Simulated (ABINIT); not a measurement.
# HfS (P-6m2) in ABINIT: equation of state

How stiff is HfS in PBE, and what volume does it want? The cell is scaled to several volumes.

Program: ABINIT 10.8.3 (patched build). These are calculated values, not measurements. Logs are shortened: lines on timing, memory, paths and dates and some standing lists are left out, and cuts for length are marked. The log counts tension as positive stress, the text compression.

## (1) The structure

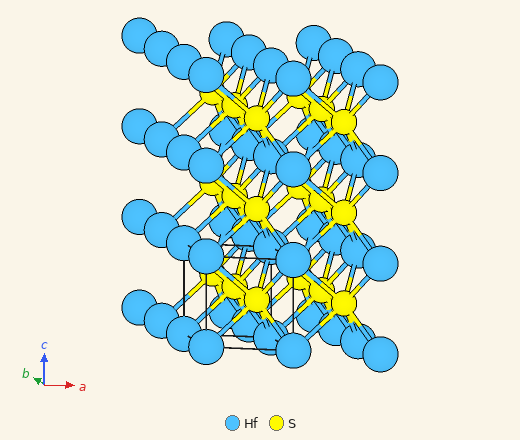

The structure, seen slightly off an axis (hafnium blue, sulfur yellow).

The cell comes from a database or a generator and needn't be the stable form of this composition.

## (2) Equation of state, PBE

run.abi reads:

```
# Datasets: one volume each
ndtset 7
getwfk -1
scalecart1 3*0.9795861087
scalecart2 3*0.9864848297
scalecart3 3*0.9932883884
scalecart4 3*1.0000000000
scalecart5 3*1.0066227096
scalecart6 3*1.0131594038
scalecart7 3*1.0196128224

# Pseudopotentials
pp_dirpath "./"
pseudos "Hf.GGA_PBE-JTH.xml, S.GGA_PBE-JTH.xml"

# Structure
acell 6.3970933118 6.3970933117 6.4803167811
rprim
     1.0000000000     0.0000000000     0.0000000000
    -0.5000000000     0.8660254038     0.0000000000
     0.0000000000     0.0000000000     1.0000000000
ntypat 2
znucl 72 16
natom 2
typat 1 2
xred
     0.0000000000     0.0000000000     0.0000000000
     0.6666666667     0.3333333333     0.5000000000

# Plane-wave basis
ecut 20.0
pawecutdg 40.0

# k points
kptopt 1
ngkpt 9 9 8
nshiftk 1
shiftk 0.0 0.0 0.0

# Exchange and correlation
ixc 11

# Bands and occupations
nband 13
occopt 3
tsmear 0.05 eV

# SCF cycle
nstep 100
tolvrs 1.0e-9

# Output
iomode 3
prtwf 1
prtden 0
prteig 0
prtebands 0
```

Potentials or basis: JTH PAW PBE v2.0.

Run with:

```console
$ abinit run.abi > log 2>&1
```

run.abo:

```text
.Version 10.8.3 of ABINIT
 DATASET    1 : space group P-6 m 2 (#187); Bravais hP (primitive hexag.)
================================================================================
 Values of the parameters that define the memory need for DATASET  1.
     intxc =       0    ionmov =       0      iscf =      17    lmnmax =      18
     lnmax =       6     mgfft =      27  mpssoang =       3    mqgrid =    3001
     natom =       2  nloc_mem =       2    nspden =       1   nspinor =       1
    nsppol =       1      nsym =      12    n1xccc =       1    ntypat =       2
    occopt =       3   xclevel =       2
       mpw =         937          nfft =       19683          nkpt =          60
 PAW method is used; the additional fine FFT grid is defined by:
   mgfftf=        40    nfftf =     51840
================================================================================
================================================================================
[... 71 lines left out ...]
 DATASET    7 : space group P-6 m 2 (#187); Bravais hP (primitive hexag.)
================================================================================
 Values of the parameters that define the memory need for DATASET  7.
     intxc =       0    ionmov =       0      iscf =      17    lmnmax =      18
     lnmax =       6     mgfft =      30  mpssoang =       3    mqgrid =    3001
     natom =       2  nloc_mem =       2    nspden =       1   nspinor =       1
    nsppol =       1      nsym =      12    n1xccc =       1    ntypat =       2
    occopt =       3   xclevel =       2
       mpw =        1081          nfft =       27000          nkpt =          60
 PAW method is used; the additional fine FFT grid is defined by:
   mgfftf=        40    nfftf =     64000
================================================================================
================================================================================

--------------------------------------------------------------------------------
------------- Echo of variables that govern the present computation ------------
--------------------------------------------------------------------------------
 -outvars: echo values of preprocessed input variables --------
            acell      6.3970933118E+00  6.3970933117E+00  6.4803167811E+00 Bohr
              amu      1.78490000E+02  3.20660000E+01
             ecut      2.00000000E+01 Hartree
           getwfk          -1
                       outvar_i_n : Printing only first  50 k-points.
              ixc          11
           jdtset        1    2    3    4    5    6    7
                       outvar_i_n : Printing only first  50 k-points.
         kptrlatt        9    0    0      0    9    0      0    0    8
          kptrlen1     5.07842264E+01
          kptrlen2     5.11418736E+01
          kptrlen3     5.14945873E+01
          kptrlen4     5.18425342E+01
          kptrlen5     5.21858723E+01
          kptrlen6     5.25247511E+01
          kptrlen7     5.28593127E+01
            natom           2
            nband          13
[... 152 lines left out ...]

[... 901 lines left out ...]
 getcut: wavevector=  0.0000  0.0000  0.0000  ngfft=  30  30  30
         ecut(hartree)=     20.000   => boxcut(ratio)=   2.26969

 getcut : COMMENT -
  Note that boxcut > 2.2 ; recall that boxcut=Gcut(box)/Gcut(sphere) = 2
  is sufficient for exact treatment of convolution.
  Such a large boxcut is a waste : you could raise ecut
  e.g. ecut=   25.757531 Hartrees makes boxcut=2

 Fine grid specifications (used for densities):

 getcut: wavevector=  0.0000  0.0000  0.0000  ngfft=  40  40  40
         ecut(hartree)=     40.000   => boxcut(ratio)=   2.13989
--------------------------------------------------------------------------------
[... 174 lines left out ...]
 getcut: wavevector=  0.0000  0.0000  0.0000  ngfft=  30  30  30
         ecut(hartree)=     20.000   => boxcut(ratio)=   2.25533

 getcut : COMMENT -
  Note that boxcut > 2.2 ; recall that boxcut=Gcut(box)/Gcut(sphere) = 2
  is sufficient for exact treatment of convolution.
  Such a large boxcut is a waste : you could raise ecut
  e.g. ecut=   25.432510 Hartrees makes boxcut=2

 Fine grid specifications (used for densities):

 getcut: wavevector=  0.0000  0.0000  0.0000  ngfft=  40  40  40
         ecut(hartree)=     40.000   => boxcut(ratio)=   2.12634
--------------------------------------------------------------------------------
[... 143 lines left out ...]
-Cartesian components of stress tensor (GPa)         [Pressure= -6.6033E+00 GPa]
- sigma(1 1)=  6.47322421E+00  sigma(3 2)=  0.00000000E+00
- sigma(2 2)=  6.47322421E+00  sigma(3 1)=  0.00000000E+00
- sigma(3 3)=  6.86344679E+00  sigma(2 1)= -7.80574960E-09

== END DATASET(S) ==============================================================
================================================================================

 -outvars: echo values of variables after computation  --------
            acell      6.3970933118E+00  6.3970933117E+00  6.4803167811E+00 Bohr
           etotal1    -6.0466585311E+01
           etotal2    -6.0468337159E+01
           etotal3    -6.0469468492E+01
           etotal4    -6.0470032005E+01
           etotal5    -6.0470090094E+01
           etotal6    -6.0469686882E+01
           etotal7    -6.0468876711E+01
            fcart1    -0.0000000000E+00 -0.0000000000E+00 -0.0000000000E+00
                      -0.0000000000E+00 -0.0000000000E+00 -0.0000000000E+00
            fcart2     8.5336737337E-29 -1.4780756482E-28 -0.0000000000E+00
                      -8.5336737337E-29  1.4780756482E-28 -0.0000000000E+00
            fcart3    -8.4752220788E-29  2.4465858744E-29 -0.0000000000E+00
                       8.4752220788E-29 -2.4465858744E-29 -0.0000000000E+00
            fcart4     4.2091698400E-29  2.4301653401E-29 -0.0000000000E+00
                      -4.2091698400E-29 -2.4301653401E-29 -0.0000000000E+00
            fcart5    -0.0000000000E+00  9.6567077893E-29 -0.0000000000E+00
                      -0.0000000000E+00 -9.6567077893E-29 -0.0000000000E+00
[... 38 lines left out ...]
                       0.0000000000E+00  0.0000000000E+00 -2.6531203638E-13
           xangst1     0.0000000000E+00  0.0000000000E+00  0.0000000000E+00
                       1.6580454856E+00  9.5727300746E-01  1.6796159538E+00
           xangst2     0.0000000000E+00  0.0000000000E+00  0.0000000000E+00
                       1.6697222470E+00  9.6401458877E-01  1.6914446248E+00
           xangst3     0.0000000000E+00  0.0000000000E+00  0.0000000000E+00
                       1.6812379368E+00  9.7066317539E-01  1.7031101289E+00
           xangst4     0.0000000000E+00  0.0000000000E+00  0.0000000000E+00
                       1.6925979972E+00  9.7722190929E-01  1.7146179788E+00
           xangst5     0.0000000000E+00  0.0000000000E+00  0.0000000000E+00
                       1.7038075822E+00  9.8369376621E-01  1.7259733958E+00
           xangst6     0.0000000000E+00  0.0000000000E+00  0.0000000000E+00
                       1.7148715777E+00  9.9008156700E-01  1.7371813292E+00
           xangst7     0.0000000000E+00  0.0000000000E+00  0.0000000000E+00
                       1.7257946211E+00  9.9638798905E-01  1.7482464767E+00
             xred      0.0000000000E+00  0.0000000000E+00  0.0000000000E+00
                       6.6666666667E-01  3.3333333333E-01  5.0000000000E-01
 Calculation completed.
```

Wall time 2.2 min (1 thread of Arm Neoverse V1, shared host); peak memory 0.16 GiB.

What came out:

```yaml
Equilibrium_volume: 17.23 Å³/atom
Bulk_modulus_at_fixed_shape_and_positions: 154 GPa
Pressure_derivative_of_the_bulk_modulus: 4.3
```

Energy against volume, from the lowest point:
```tsv
volume (Å³/atom)	energy (meV/atom)
15.995	47.69
16.336	23.85
16.676	8.46
17.016	0.79
17.357	0.00
17.697	5.49
18.037	16.51
```

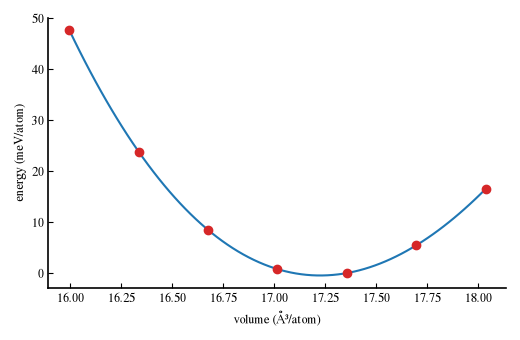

E(V) and its fit.

Caveat: pressures at fixed basis lie under the slope of the energies; the cell was scaled at fixed shape and fractional positions, which overstates the stiffness of a crystal with free parameters, most of all of layers and chains. Spin-orbit coupling is left out, which matters for the levels of Hf.
